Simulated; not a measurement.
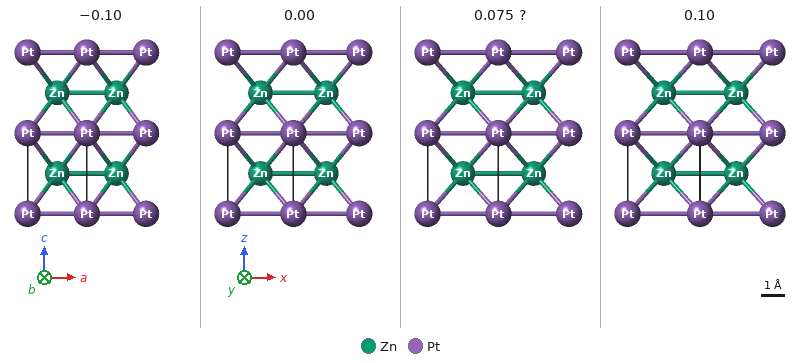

A scan of crystalline ZnPt (P4/mmm): the cell is strained along x alone, with the atoms kept at their fractional coordinates. x, y and z are the Cartesian axes of the input. The picture is a ball-and-stick view of the cell of the calculation, repeated 2 × 2 × 2 with one cell outlined, seen along the b axis.

The calculation used DFT PBEsol, scalar-relativistic, plane waves, PAW. (plane-wave cutoff 420 eV; k-point mesh 16 × 16 × 14; occupations gaussian; smearing width 0.15 eV; no spin polarisation). Energies (free energies at the smearing named) are counted from the cell as listed in its source, which wasn't relaxed.

```json
{"strain": "−0.1000", "energy change (meV/atom)": "138.9"}
{"strain": "−0.0750", "energy change (meV/atom)": "58.1"}
{"strain": "−0.0500", "energy change (meV/atom)": "13.1"}
{"strain": "−0.0250", "energy change (meV/atom)": "−4.2"}
{"strain": "0.0000", "energy change (meV/atom)": "0.0"}
{"strain": "0.0250", "energy change (meV/atom)": "20.8"}
{"strain": "0.0500", "energy change (meV/atom)": "54.3"}
{"strain": "0.0750", "energy change (meV/atom)": "?"}
{"strain": "0.0875", "energy change (meV/atom)": "121.8"}
{"strain": "0.1000", "energy change (meV/atom)": "147.1"}
```

Fill in the missing row.

A straight line between the two neighbours gives 99.3 meV/atom. A cubic through the four nearest rows (0.0250, 0.0500, 0.0875, 0.1000) gives, with Lagrange weights, (−0.0667)(20.8) + (0.3333)(54.3) + (1.0667)(121.8) + (−0.3333)(147.1) = 97.6 meV/atom. The calculation gives 97.5 meV/atom, so the cubic is 0.1 meV/atom too high and the straight line 1.8 meV/atom too high, as the curve bends upwards here.

The whole profile:

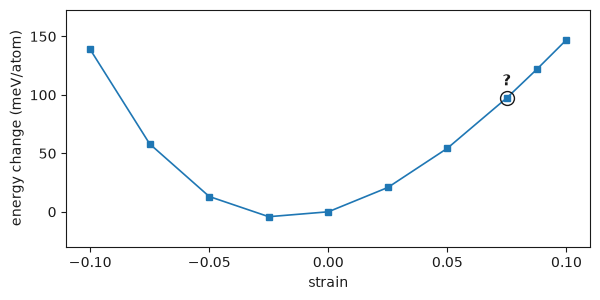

Run times: 10 of the runs behind this (PBEsol single point; inputs of 2 atoms) needed 10 to 20 s of wall time each (median 13 s), on one thread of Arm Neoverse V2. Launch command: `dft run input.yaml --threads 1 --pin off --max-ram 2560MiB --backend cpu --events-out ev --progress --plain --runs-dir out`. The hosts were shared, and the program was a development build.
